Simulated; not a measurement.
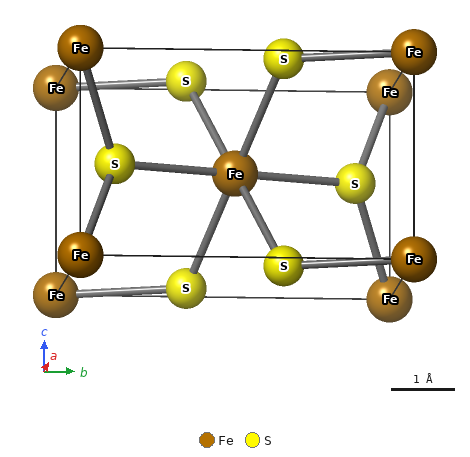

Fig. 1: The input geometry (ball-and-stick view of the cell of the calculation, seen at an oblique angle). Near neighbours in the crystal (not all of them lie inside the picture): Fe has 6 S at 2.22 to 2.24 Å; S has 3 Fe at 2.22 to 2.24 Å and 1 S at 2.27 Å.

# FeS2: field-gradient calculation

FeS2 (Pnnm, 6 atoms in the cell), computed with DFT, PBE, all-electron PAW with datasets made for the crystal, scalar-relativistic, spin-polarised.

It belongs to a series of runs on one base structure; here: all-electron datasets made for the crystal at the relaxed positions.

### The input
```yaml
crystal:
  lattice:
    - [4.44, 0.0, 0.0]
    - [0.0, 5.39, 0.0]
    - [0.0, 0.0, 3.37]
  atoms:
    - { symbol: Fe, position: [0.0, 0.0, 0.0], spin: 3.0 }
    - { symbol: Fe, position: [0.5, 0.5, 0.5], spin: 3.0 }
    - { symbol: S, position: [0.2057627857, 0.3753080299, 0.0] }
    - { symbol: S, position: [0.2942372143, 0.8753080299, 0.5] }
    - { symbol: S, position: [0.7942372143, 0.6246919701, 0.0] }
    - { symbol: S, position: [0.7057627857, 0.1246919701, 0.5] }
magnetization:
  spin_polarized: true
kpoints:
  mp_grid: { grid: [10, 8, 13] }
scf:
  occupations: { method: fermi_dirac, width: 0.05 }
hamiltonian:
  xc: pbe
  pseudopotentials: { kind: all_electron, datasets: crystal }
output:
  forces: true
  stress: true
  populations: false
  efg:
    quadrupole_moments_barn: { Fe: 0.16, S: -0.0694 }
    contact_densities: true
```

Run as:
```bash
dft run input.yaml --threads 4 --pin off --max-ram 10240MiB --backend cpu --events-out ev --progress --plain --runs-dir out
```

### The program's output
```
hamiltonian.pseudopotentials.datasets: crystal makes datasets for this crystal and solves the spheres of its atoms anew in each pass: cutoff 340.0 eV, the density's 1360.0 eV; recipe 83a90b1c733f.33, for an error of 0.50 meV an atom under PBE, 3.0 meV for the cell; an energy difference from a run of another recipe may be off by several times the error for the cell, under r2SCAN by more, where some 0.1 meV an atom stays at smaller errors; S in spheres of 1.021 Å, 6 of its electrons in bands; Fe in spheres of 1.191 Å, 16 of its electrons in bands
Engine: dft, x86_64-unknown-linux-gnu
Pseudopotentials: kind: all_electron
Pseudopotential: Fe, paw, valence charge 16, recommended cutoff 340 eV (normal), crystal/all_electron/pbe/scalar/gaussian/Fe, Koelling and Harmon's equation, gaussian nucleus
Pseudopotential: S, paw, valence charge 6, recommended cutoff 340 eV (normal), crystal/all_electron/pbe/scalar/gaussian/S, Koelling and Harmon's equation, gaussian nucleus
Functional definition: PBE
  parameter kappa = 0.804
  parameter beta = 0.06672455060314922
  exchange = pbe_x(kappa = kappa, mu = beta*pi^2/3)
  correlation = pbe_c(beta = beta)
a search for the magnetic state begins, with frozen cores and fixed partial waves. It gives no result and prints no iterations
the search for the magnetic state of this step took 12 SCF iterations with frozen cores. It stayed in its first state, in which the spheres begin
Crystal: 6 atoms, lattice volume = 80.649 Å³
Basis set: ecut = 340 eV, 1171 PW (Γ), exchange–correlation on 54×72×48 points (8 copies of the dense FFT grid, shifted against one another)
Bands: 38, of which v1, the nominal top of the filled ones, is band 28 counted from 1 (27 counted from 0)
Symmetry: 8 space group operations
Space group: Pnnm (ITA 58), of the structure as read, at distance tolerance 4.3e-5 Å
Magnetic group: BNS 58.393 (UNI 491), of the structure as read, at distance tolerance 4.3e-5 Å
k-points: 210 of 1040
Non-local potential: Fe, projectors of the file, l = 0: 2, l = 1: 2, l = 2: 2
Non-local potential: S, projectors of the file, l = 0: 1, l = 1: 1, l = 2: 2
PAW form: soft (Blöchl's): semilocal exchange-correlation on the pseudo side does not see the compensation charge
PAW one-centre angular grid: Fe, 590 points (default); XC on its mesh's 1889 points in the sphere
PAW one-centre angular grid: S, 110 points (default); XC on its mesh's 1889 points in the sphere
Initial density: read from a saved state, or passed on in memory by an earlier SCF of this step, an earlier step, the calling program or the single point that the run made first
Starting moments: Σ|m| = 6 μB on 2 of 6 sites; this step starts from the density that it was given
Initial wavefunctions: pseudopotential atomic-orbital guess
Functional: x = pbe(κ = 0.804, μ = 0.2195149727645171), c = pbe(β = 0.06672455060314922)
iter 1 solved again at ethr=7.29e-5 eV; its pass at ethr=1.00e-1 eV (dr2=4.08e-2 eV) is discarded
SCF iter   1: F=—  HF=-112722.127187 eV  |F-HF|=—  |Δ(HF+E_count)|=         —  Δρ=7.51e-3 (↑7.51e-3 ↓7.51e-3)  dr2=3.63e-2  dr2_m=1.98e-12  M=0.000 μB ∫|m|=0.000 μB  β_m=0.30  ethr=7.29e-5  ⟨swp⟩=6.6  Hψ=107662  notcnv=0
preconditioner: auto → Resta (q_TF=auto, 2.567 Å⁻¹)  ε∞=8.6  [insulator: Δε(μ)=0.862 eV  Ē_g=9.457 eV  σ=0.050 eV  W_gap=1.00  n_scr=20 (ndim 8)  ℏωp=26.2 eV  f_vac=0.002  D(μ)=0.00/eV (n_scr^D=0)  ε∞_Penn≈8.6]
spin=Collinear: Resta preconditioning applied to the charge; magnetization (m = ρ↑ − ρ↓) channel mixes plain (no charge-response kernel on spin).
SCF iter   2: F=—  HF=-112722.117252 eV  |F-HF|=—  |Δ(HF+E_count)|=   9.94e-3  Δρ=1.08e-2 (↑1.08e-2 ↓1.08e-2)  dr2=2.59e-1  dr2_m=1.16e-12  M=0.000 μB ∫|m|=0.000 μB  β_m=0.47  ethr=6.48e-5  ⟨swp⟩=3.9  Hψ=39828  notcnv=0  defer=48
SCF iter   3: F=—  HF=-112722.112904 eV  |F-HF|=—  |Δ(HF+E_count)|=   4.35e-3  Δρ=4.72e-3 (↑4.72e-3 ↓4.72e-3)  dr2=8.31e-2  dr2_m=4.88e-13  M=0.000 μB ∫|m|=0.000 μB  β_m=0.49  ethr=6.48e-5  ⟨swp⟩=4.0  Hψ=41976  notcnv=0  defer=8
SCF iter   4: F=—  HF=-112722.085712 eV  |F-HF|=—  |Δ(HF+E_count)|=   2.72e-2  Δρ=2.11e-3 (↑2.11e-3 ↓2.11e-3)  dr2=1.65e-2  dr2_m=3.63e-14  M=0.000 μB ∫|m|=0.000 μB  β_m=0.75  ethr=6.48e-5  ⟨swp⟩=3.1  Hψ=33934  notcnv=0  defer=28
SCF iter   5: F=—  HF=-112722.090237 eV  |F-HF|=—  |Δ(HF+E_count)|=   4.52e-3  Δρ=6.86e-4 (↑6.86e-4 ↓6.86e-4)  dr2=1.69e-3  dr2_m=6.63e-15  M=0.000 μB ∫|m|=0.000 μB  β_m=0.75  ethr=2.95e-5  ⟨swp⟩=2.1  Hψ=33686  notcnv=0  defer=36
iter 6 solved again at ethr=7.92e-8 eV; its pass at ethr=3.02e-6 eV (dr2=4.43e-5 eV) is discarded
SCF iter   6: F=—  HF=-112722.090086 eV  |F-HF|=—  |Δ(HF+E_count)|=   1.52e-4  Δρ=1.27e-4 (↑1.27e-4 ↓1.27e-4)  dr2=5.34e-5  dr2_m=1.50e-15  M=0.000 μB ∫|m|=0.000 μB  β_m=0.87  ethr=7.92e-8  ⟨swp⟩=3.5  Hψ=66508  notcnv=0  defer=12
eigensolver tolerance schedule calibrated: the retry pair's looser diagonalisation under-reported the residual by θ = 0.17 (0.11/decade); ethr = c·dr2/N_el runs at the constant in force after the calibration composes with the one it found (an armed cap, an earlier calibration), c = 8.7e-2
SCF iter   7: F=—  HF=-112722.090097 eV  |F-HF|=—  |Δ(HF+E_count)|=   1.16e-5  Δρ=8.14e-5 (↑8.14e-5 ↓8.14e-5)  dr2=2.21e-5  dr2_m=2.70e-16  M=0.000 μB ∫|m|=0.000 μB  β_m=0.84  ethr=7.92e-8  ⟨swp⟩=3.0  Hψ=30080  notcnv=0  defer=6
SCF iter   8: F=—  HF=-112722.090094 eV  |F-HF|=—  |Δ(HF+E_count)|=   3.53e-6  Δρ=7.24e-6 (↑7.24e-6 ↓7.24e-6)  dr2=1.31e-7  dr2_m=4.03e-17  M=0.000 μB ∫|m|=0.000 μB  β_m=0.92  ethr=3.41e-8  ⟨swp⟩=2.8  Hψ=28550  notcnv=0  defer=2
SCF iter   9: F=—  HF=-112722.090094 eV  |F-HF|=—  |Δ(HF+E_count)|=   4.39e-8  Δρ=7.48e-6 (↑7.48e-6 ↓7.48e-6)  dr2=1.82e-7  dr2_m=1.83e-18  M=0.000 μB ∫|m|=0.000 μB  β_m=0.96  ethr=2.03e-10  ⟨swp⟩=4.0  Hψ=39540  notcnv=0  defer=2
SCF iter  10: F=-112722.090094 eV  HF=-112722.090094 eV  |F-HF|=1.64e-8  |Δ(HF+E_count)|=   1.49e-8  Δρ=2.13e-6 (↑2.13e-6 ↓2.13e-6)  dr2=1.66e-8  dr2_m=6.86e-19  M=0.000 μB ∫|m|=0.000 μB  ethr=2.03e-10  ⟨swp⟩=2.0  Hψ=27756  notcnv=0  defer=2
WARN: the starting moments were not kept: the SCF closed with an absolute magnetisation of 1.4e-9 μB, where they sum to 6 μB in size (2 sites). That is at most 0.1 of that sum. Measured as dr2_m measures the in/out step, that magnetisation stands 3.4e-19 eV from none, at or under the dr2_threshold of 1.0e-7 eV: it is no larger than a step whose dr2_m would equal this threshold. The system may hold no moment; this SCF shows only that its start led to no more than that. This SCF took its magnetisation from a saved state (the deck's checkpoint.read, a session's seed or a resume), or from the single point or search that the run made first, and not from the starting moments. Where the run's atoms have moved since that state, how it is taken is a key of its own (checkpoint.density_extrapolation: follow_atoms, where typed, takes the whole of its magnetisation to them with its atoms, but for some exceptions; the density_extrapolation keyword of a session's seed is the same key). To be rid of a resumed run's state, run its deck in a fresh run directory. To be rid of the state of a single point that the run made first, give starting moments in the input or, where a deck that gives them still makes one, type scf.lower_state_search: off. To try another start, run it without that state. A second SCF, from the converged charge density, with the starting moments and any scf.initial_density.shell_occupations laid on it anew, would have followed, and was not run: the deck does not ask for one (magnetization.retry_lost_moments is false, the default). To let it run, set magnetization.retry_lost_moments: true and run the deck again, where that key's refused combinations let it; where memory then withholds it, that run's warning says so.
SCF 1 converged in 10 iterations: F = -112722.090089 eV  dr2 = 1.66e-8
  Residual-converged pass: ⟨swp⟩=3.0  Hψ=29179  notcnv=0  max |occ|·‖R‖ = 6.7e-6 eV (tolerance 6.7e-6 eV)  dr2=1.49e-8  dr2_m=7.21e-19  dr2_onsite=5.79e-9  max |Δocc| = 2.0e-10
  greatest PAW one-centre occupation: 1.006 electrons in one spin orbital (limit 2), on the Fe atom at site 1 (counted from 0), in its partial waves of l = 1
```

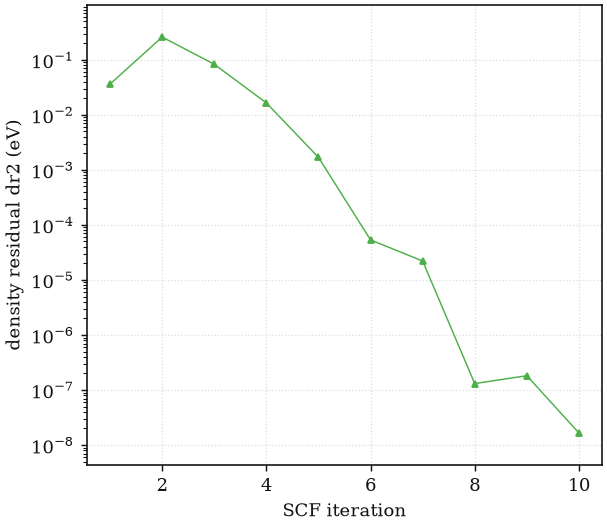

Fig. 2: Convergence of the self-consistent field: density residual dr2 against the SCF iteration. The residual comes down, with one marked jump up, by a factor of about 7, at step 2.

```
SCF converged after 10 iterations
Magnetization: 0.0000 μB (28.0000 up, 28.0000 down)
Absolute magnetization: 0.0000 μB (∫|ρ↑−ρ↓|)
Spin contamination: -0.1033 ħ² per cell (⟨S²⟩ above its minimum at these occupations)
Per-site moments (μB) at R_I (Å): [(3.288967222175119e-10, 0.9156019701421442), (3.2889665527940963e-10, 0.9156019701421442), (-1.1081862835190593e-10, 0.9156019701421442), (-1.1081873924198439e-10, 0.9156019701421444), (-1.108185209704101e-10, 0.9156019701421442), (-1.1081857925014371e-10, 0.9156019701421442)]
Free energy (F): -112722.090089 eV
Harris-Foulkes:  -112722.090089 eV  (|F-HF|=1.64e-8)
Internal energy: -112722.090076 eV  (E = F + TS)
E sigma→0 (E₀):  -112722.090083 eV
Entropy (-TS):   -0.000013 eV (-0.002 meV/atom)
Past the cutoff: the bands carry plane waves up to 1.75 times it, of which those up to 1.5 times it add -0.000305 eV an atom, each by itself; the spheres take 0.000133 eV an atom off the energy for waves past 1.75 times it
By the cutoff:   a pressure is off by up to 0.006 GPa (1.2 times the spheres' own share and the shells' term, over an atom's volume, and 0.004 GPa: a bound that held against runs at twice the plane waves)
Past the cutoffs: a stress includes 0.0006 GPa for waves and charges beyond them, in addition to the slope of what the spheres take
In the spheres:  the bands' charges fall short by 6.7e-7 e at most (sound up to 1e-3)
Fermi energy:    14.028691 eV
--- Per-component energies (eV) ---
  E_band       = -433.319082
  E_kinetic    = 781.917803
  E_local      = -4723.990588  (includes V_loc(G=0)·N_el)
  E_nonlocal   = -524.850039
  E_hartree    = 2334.299417
  E_xc         = -393.562271
  E_vxc        = -507.116170  (∫ρ·V_xc dr)
  E_paw        = -114072.589138  (= ΣΔE_a)
  E_vpaw       = -8980.444326  (= ΣTr[D̂ρ^β])
  E_ewald      = -4975.869102
  E_smearing   = -0.000013  (= −TS)
  E_closure    = 8852.553840  (closes the sum)
  Σ components = -112722.090089   (vs F -112722.090089, Δ=0.00e0)
  The terms above E_closure are by the made datasets' own strengths, without shells solved beside the bands.
--- Forces (eV/Å), atoms counted from 1 ---
  atom   1  Fe     0.00000000    -0.00000000     0.00000000
  atom   2  Fe     0.00000000    -0.00000000     0.00000000
  atom   3  S     -0.00074199    -0.00557061     0.00000000
  atom   4  S      0.00074199    -0.00557061    -0.00000000
  atom   5  S      0.00074199     0.00557061     0.00000000
  atom   6  S     -0.00074199     0.00557061     0.00000000
  max |Σ_I F_I| component: 8.67e-19 eV/Å
--- Stress (GPa, compression-positive) ---
        0.743395      -0.000000      -0.000000
       -0.000000       1.733772       0.000000
       -0.000000       0.000000       1.948129
  P = ⅓ Tr σ = 1.4751 GPa (14.751 kbar)
--- PAW observables at the nuclei: V_zz in 10²¹ V/m², potentials from the cell's mean, atoms counted from 1 ---
  atom   1  Fe V_zz =    -3.158418   η = 0.7792   by run symmetry: allowed   C_q = -12.2192 MHz
            electrostatic potential = -3207.900052 V   contact ρ = 100635.275256 e/Å³   contact ρ_s (e/Å³): all electrons -0.000000, valence +0.000000
  atom   2  Fe V_zz =    -3.158418   η = 0.7792   by run symmetry: allowed   C_q = -12.2192 MHz
            electrostatic potential = -3207.900052 V   contact ρ = 100635.275256 e/Å³   contact ρ_s (e/Å³): all electrons -0.000000, valence +0.000000
  atom   3  S  V_zz =   +13.595844   η = 0.2710   by run symmetry: allowed   C_q = -22.8150 MHz
            electrostatic potential = -1637.076112 V   contact ρ = 19788.066478 e/Å³   contact ρ_s (e/Å³): all electrons +0.000000, valence +0.000000
  atom   4  S  V_zz =   +13.595844   η = 0.2710   by run symmetry: allowed   C_q = -22.8150 MHz
            electrostatic potential = -1637.076112 V   contact ρ = 19788.066478 e/Å³   contact ρ_s (e/Å³): all electrons +0.000000, valence +0.000000
  atom   5  S  V_zz =   +13.595844   η = 0.2710   by run symmetry: allowed   C_q = -22.8150 MHz
            electrostatic potential = -1637.076112 V   contact ρ = 19788.066478 e/Å³   contact ρ_s (e/Å³): all electrons +0.000000, valence +0.000000
  atom   6  S  V_zz =   +13.595844   η = 0.2710   by run symmetry: allowed   C_q = -22.8150 MHz
            electrostatic potential = -1637.076112 V   contact ρ = 19788.066478 e/Å³   contact ρ_s (e/Å³): all electrons +0.000000, valence +0.000000
```

### Summary

| quantity | value |
| --- | --- |
| outcome | converged |
| space group (tolerance 0.01 Å) | Pnnm (58) |
| electrons in bands (core shells apart) | 56 |
| free energy | −112722.0901 eV |
| Fermi energy | 14.029 eV |
| net moment of the cell | 0.00 μB |
| integrated absolute moment | 0.00 μB |
| pressure | 1.48 GPa |
| field gradient V_zz (10²¹ V/m²) | Fe −3.16, Fe −3.16, S 13.60, S 13.60, S 13.60, S 13.60 |
| largest force (length of the vector) | 0.006 eV/Å |
| hardware | 4 threads of Intel Xeon @ 2.50GHz (Skylake/Cascade Lake), 128 GiB of memory available, shared host |
| wall time | 1.8 min (CPU time 6.7 min) |
| peak memory | 3.4 GiB |

### Notes

Warnings of the run: some starting moments were not kept.
